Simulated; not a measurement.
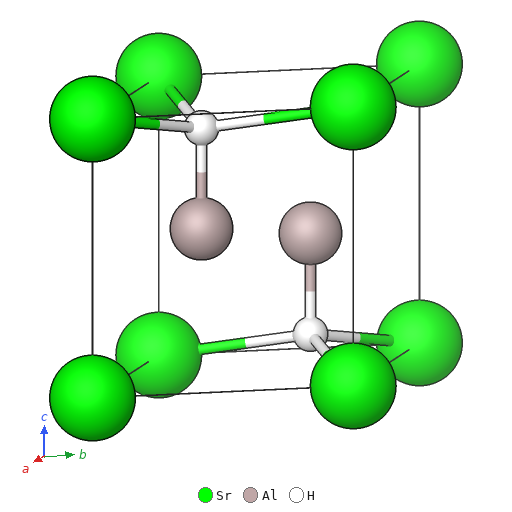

System: SrAl₂H₂, space group P-3m1 (No. 164). The picture shows the conventional cell.

The cell holds 5 atoms.

Method: volume and cell lengths of one structure relaxed by several density functionals; plane waves with PAW datasets, Γ-centred k mesh. All runs: no spin polarisation.

```
       setting     value
   occupations  Gaussian
smearing width    0.1 eV
```

The space group named is that of the starting cell.

Predict the volume by functional. The cases: PBE; PBEsol; PBE+D3(BJ).

PBE+D3(BJ) gives 15.950 Å³/atom, PBEsol 15.974 Å³/atom and PBE 16.776 Å³/atom.

| functional | volume (Å³/atom) |
| --- | --- |
| PBE | 16.776 |
| PBEsol | 15.974 |
| PBE+D3(BJ) | 15.950 |

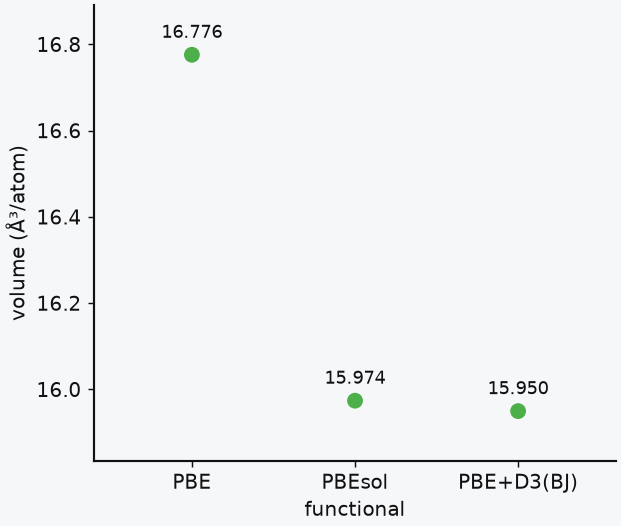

Run times: 3 of the runs behind this (inputs of 5 atoms) took 35 s to 2.4 min of wall time each, on one thread of Intel Xeon at 2.5 GHz (Skylake/Cascade Lake), where recorded. Some hosts were shared with other jobs. The program was a development build.
